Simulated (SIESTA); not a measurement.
**SnIr: 7 runs along one coordinate**

System: SnIr (P6₃/mmc, 4 atoms in the cell).
Method: Kohn-Sham DFT of a periodic cell, PBEsol, PseudoDojo 0.4 standard, converted to PSML, no spin polarisation (SIESTA 5.4.2).

The 7 runs differ only in the geometry, by an even scaling of the cell at fixed fractional positions. The structure derives from an entry of the Crystallography Open Database.

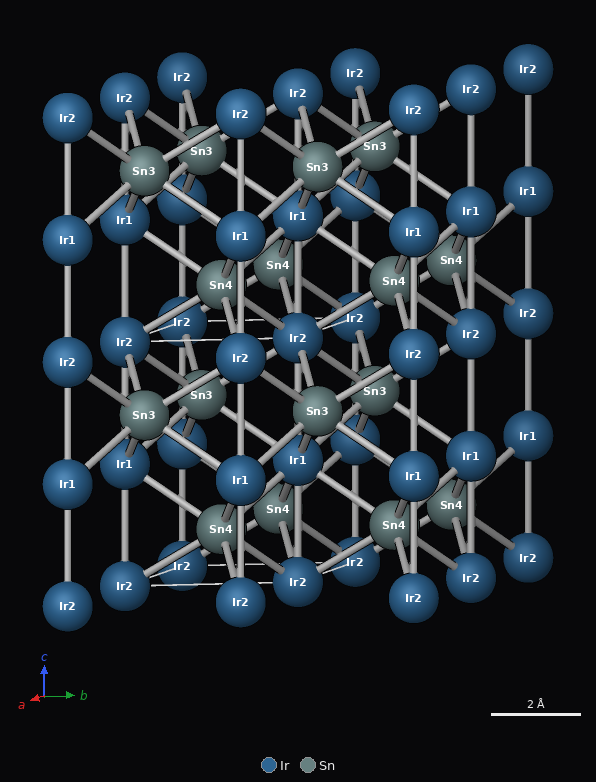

Figure 1. The structure of run 4 (ball-and-stick view of the cell of the calculation, repeated 2 × 2 × 2, seen slightly off an axis; atoms are numbered from 1 in the order of the input). An atom can appear more than once, as a periodic image.

**Input of run 4**
```
SystemName                      SnIr
SystemLabel                     SnIr
NumberOfSpecies                 2
NumberOfAtoms                   4
%block ChemicalSpeciesLabel
  1  77 Ir
  2  50 Sn
%endblock ChemicalSpeciesLabel

LatticeConstant                 1.0 Ang
%block LatticeVectors
     3.9800000000     0.0000000000     0.0000000000
    -1.9900000000     3.4467811071     0.0000000000
     0.0000000000     0.0000000000     5.5560000000
%endblock LatticeVectors
AtomicCoordinatesFormat         Fractional
%block AtomicCoordinatesAndAtomicSpecies
     0.0000000000     0.0000000000     0.5000000000  1  Ir
     0.0000000000     0.0000000000     0.0000000000  1  Ir
     0.6666666667     0.3333333333     0.7500000000  2  Sn
     0.3333333333     0.6666666667     0.2500000000  2  Sn
%endblock AtomicCoordinatesAndAtomicSpecies

%block kgrid.MonkhorstPack
    8   0   0  0.0
    0   8   0  0.0
    0   0   5  0.0
%endblock kgrid.MonkhorstPack
XC.Functional                   GGA
XC.Authors                      PBEsol
PAO.BasisSize                   DZP
PAO.EnergyShift                 0.003 Ry
Mesh.Cutoff                     800 Ry
OccupationFunction              FD
ElectronicTemperature           0.05 eV
MaxSCFIterations                120
SCF.MustConverge                false
SCF.Mixer.Method                Pulay
SCF.Mixer.Weight                0.25
SCF.Mixer.History               8
SCF.DM.Tolerance                5.0e-05
SCF.H.Tolerance                 1.0e-03 eV
WriteForces                     true
Charge.Mulliken                 end
%block PAO.Basis
  Ir 5
  n=5 0 2
    2.799 0.000
  n=6 0 2
    6.762 0.000
  n=5 1 2
    3.326 0.000
  n=6 1 1
    6.762
  n=5 2 2
    5.613 0.000
  Sn 4
  n=5 0 2
    6.406 0.000
  n=5 1 2
    8.599 0.000
  n=4 2 2
    3.767 0.000
  n=5 2 1
    8.599
%endblock PAO.Basis
```

Command:
```bash
siesta < SnIr.fdf > SnIr.out 2>&1
```

Run 6 differs from it as follows:
```diff
-     3.9800000000     0.0000000000     0.0000000000
-    -1.9900000000     3.4467811071     0.0000000000
-     0.0000000000     0.0000000000     5.5560000000
+     4.0323744272     0.0000000000     0.0000000000
+    -2.0161872136     3.4921386916     0.0000000000
+     0.0000000000     0.0000000000     5.6291136476
```

**Results, with one run withheld**

```tsv
run	volume per atom (Å³)	free energy per atom, from the lowest run given (meV)	pressure (GPa)
1	17.911	87.24	18.79
2	18.292	48.91	13.57
3	18.673	22.43	8.80
4	19.055	6.57	4.64
5	19.436	0.00	0.96
6	19.817	?	?
7	20.198	11.28	−5.39
```

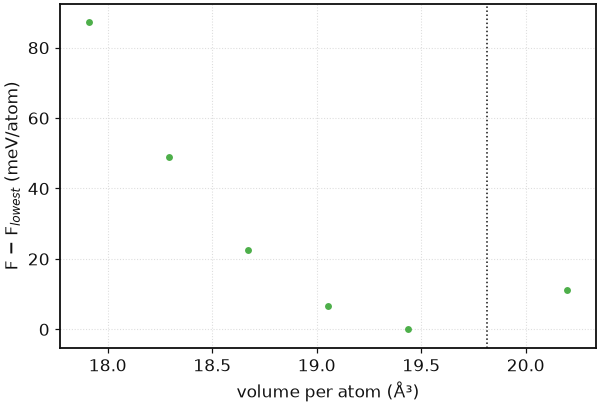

Figure 2. Free energy per atom of the runs given; the dotted line marks run 6.

Estimate the energy of run 6 from the others.

A cubic polynomial in V^(−2/3) (the Birch–Murnaghan form), fitted to the 6 runs given, misses them by at most 0.05 meV per atom. With x = V^(−2/3) − 0.14092 Å⁻², it reads F = 11.647 + 7828.1 x + 1.3014e+06 x² + 4.1847e+06 x³ (meV per atom). At run 6 it gives 1.92 meV per atom, and the run itself gives 1.86. The slope of the fit gives a pressure −dF/dV of −2.42 GPa there, and the run prints −2.43 GPa. The fit has its minimum at 19.535 Å³ per atom, where V d²F/dV² gives 175 GPa. Cell shape and fractional positions are held, so this is the stiffness under even scaling; the relaxed bulk modulus wasn't computed.

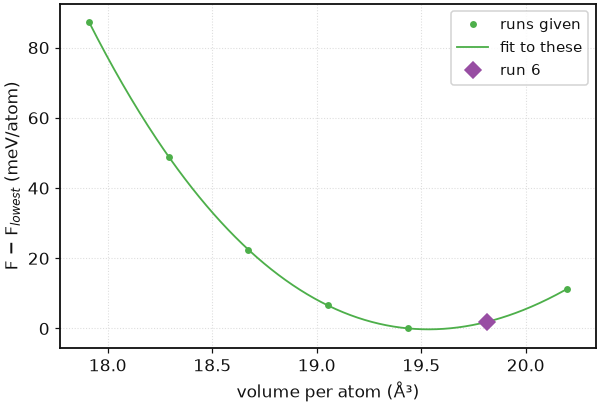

Figure 3. The fit and the withheld run.

**Some lines of the output (run 6)**
```
[...]
outcell: Cell volume (Ang**3)        :     79.2670
stepf: Fermi-Dirac step function
siesta: Etot    =    -10531.851326
siesta: FreeEng =    -10531.877833
        iscf     Eharris(eV)        E_KS(eV)     FreeEng(eV)     dDmax    Ef(eV) dHmax(eV)
siesta: E_KS(eV) =           -10537.5037
siesta: E_KS - E_eggbox =    -10537.5037
siesta: Etot    =    -10537.503709
siesta: FreeEng =    -10537.516621
siesta:         Fermi =      -4.708717
siesta: Cell volume =         79.266987 Ang**3
    Orbital volume contribution        =           4.484527 eV
```

Notes on the run: xc_check: WARNING: Pseudopotential generated with GGA PBE functional. Points of doubt noted for this run: mulliken charges of long orbitals; valence orbitals made in semicore potential. Spin–orbit coupling is left out, which matters for Ir. With a small basis of atomic orbitals these values can differ much from converged plane-wave results.

Time and hardware: 7 timed runs behind this (PBEsol single point; inputs of 4 atoms) needed 2 to 2.2 min of wall time each (median 2 min), on one thread of Arm Neoverse V1. The hosts were shared with other jobs.
